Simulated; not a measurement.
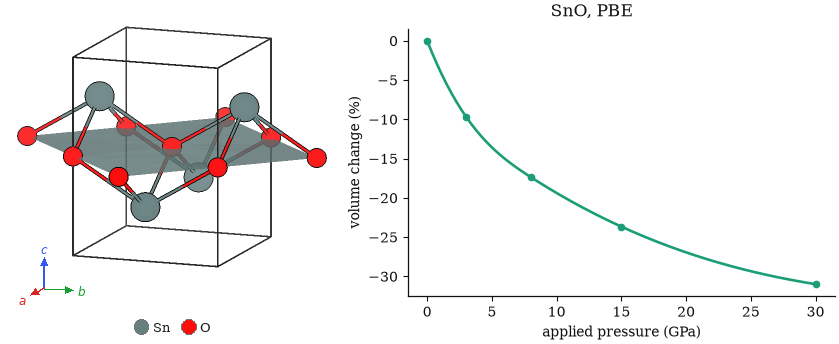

The figure shows the volume change against applied pressure for SnO, space group P4/nmm (No. 129). The conventional cell is drawn beside the plot.

Starting cell:
```xyz
8
Lattice="2.7350 -2.7350 0.0000 2.7350 2.7350 0.0000 0.0000 0.0000 10.1710" Properties=species:S:1:pos:R:3 pbc="T T T"
Sn    2.7350   -1.3675    8.7877
Sn    2.7350    1.3675    1.3833
Sn    2.7350   -1.3675    3.7022
Sn    2.7350    1.3675    6.4688
O     1.3675    0.0000    2.5427
O     4.1025    0.0000    7.6282
O     1.3675    0.0000    7.6282
O     4.1025    0.0000    2.5427
```

Computed with an electronic-structure code: volume, enthalpy and cell of a crystal along a series of hydrostatic pressures at zero temperature, keeping its symmetry; changes are against the given cell; the k mesh follows the cell and the gap; plane waves with PAW datasets, Γ-centred k mesh; energies extrapolated to zero smearing. Level: PBE, no spin polarisation.

- wave cutoff: 420 eV
- occupations: Gaussian
- k mesh at zero pressure: 10×10×4
- smearing width at zero pressure: 0.02 eV

From this curve and the settings, what does the calculation give for the change of a, change of c and enthalpy change at the same points?

The change of a falls from 0.00 % at applied pressure 0 GPa to −6.96 % at 30 GPa. The change of c falls from 0.00 % at applied pressure 0 GPa to −20.28 % at 30 GPa. The enthalpy change rises from 0.00 eV/atom at applied pressure 0 GPa to 2.79 eV/atom at 30 GPa.

```tsv
applied pressure (GPa)	change of a (%)	change of c (%)	enthalpy change (eV/atom)
0	0.00	0.00	0.00
3	-1.08	-7.69	0.34
8	-2.69	-12.73	0.85
15	-4.62	-16.09	1.51
30	-6.96	-20.28	2.79
```

Limits of the calculation: a crossing between the sampled k points may be missed; narrow smearing for a metal; structure snapped to symmetry.

Timing: 5 timed runs behind this (inputs of 8 atoms) needed 2.7 to 5.6 min of wall time each (median 3.9 min), on 2 threads of Intel Xeon at 2.5 GHz (Skylake/Cascade Lake). Of these: PBE cell relaxation, 4.5 min. Launch command: `dft run input.yaml --threads 2 --pin off --max-ram 5120MiB --backend cpu --events-out ev --progress --plain --runs-dir out`. The hosts were shared with other jobs. The program was a development build.
